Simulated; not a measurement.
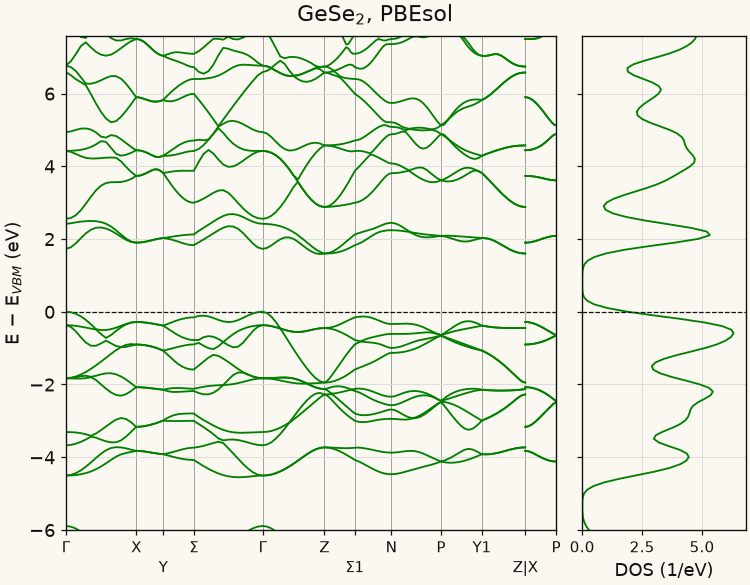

Band structure and density of states. Energies are counted from the top of the valence band. The DOS curve is built from the levels of the k mesh with Gaussians 0.55 eV wide, which also blur the band edges; ripples of that width can come from the mesh.

### Which Bravais lattice do the labels of the path belong to?

A body-centred tetragonal lattice: the path Γ–X–Y–Σ–Γ–Z–Σ1–N–P–Y1–Z|X–P runs through the special points of its Brillouin zone.

System: GeSe2, space group I-42d (No. 122), 6 atoms in the primitive cell.

Space group I-42d (No. 122). a = 5.937 Å, b = 5.937 Å, c = 9.571 Å, α = 90.00°, β = 90.00°, γ = 90.00°
```csv
atom,site,symmetry,x,y,z
Se,8d,.2.,0.7500,0.7380,0.3750
Ge,4a,-4..,0.0000,0.0000,0.0000
```

Method: PBEsol, built-in PAW, no spin polarisation, no spin-orbit coupling, 6×6×6 k mesh, 420 eV cutoff.

### What does the band structure say about the gap?

The material is gapped. The gap along this path is 1.59 eV and indirect, from the valence-band top at Γ to the conduction-band bottom between Γ and Z; the smallest direct gap is 1.73 eV, at Γ. At Z the lowest conduction band lies only 0.01 eV higher.

### How much do the top valence band and the lowest conduction band disperse along the path?

The top valence band spans 0.6 eV and the lowest conduction band 0.8 eV.

Spin-orbit coupling is left out, which matters for Se and Ge. The PAW data sets were made with another functional. LDA, GGA and most meta-GGA functionals understate gaps. The cell comes from a database of computed structures, and whether it is the stable form of this composition wasn't checked. In reduced coordinates of the cell that was run, X is (0, 0, 0.5), Y is (−0.192, 0.192, 0.5), Σ is (−0.346, 0.346, 0.346), Z is (0.5, 0.5, −0.5), Σ1 is (0.346, 0.654, −0.346), N is (0, 0.5, 0), P is (0.25, 0.25, 0.25) and Y1 is (0.5, 0.5, −0.192).

Time and hardware: a run of the PBEsol band structure behind this (6 atoms in its input) took 60 s of wall time on one thread of Intel Xeon at 2.3 GHz, with a peak memory of 1 GiB. The command was `dft run input.yaml --threads 1 --pin off --max-ram 3584MiB --backend cpu --events-out ev --progress --plain --runs-dir out`. The host was shared, and the program was a development build.
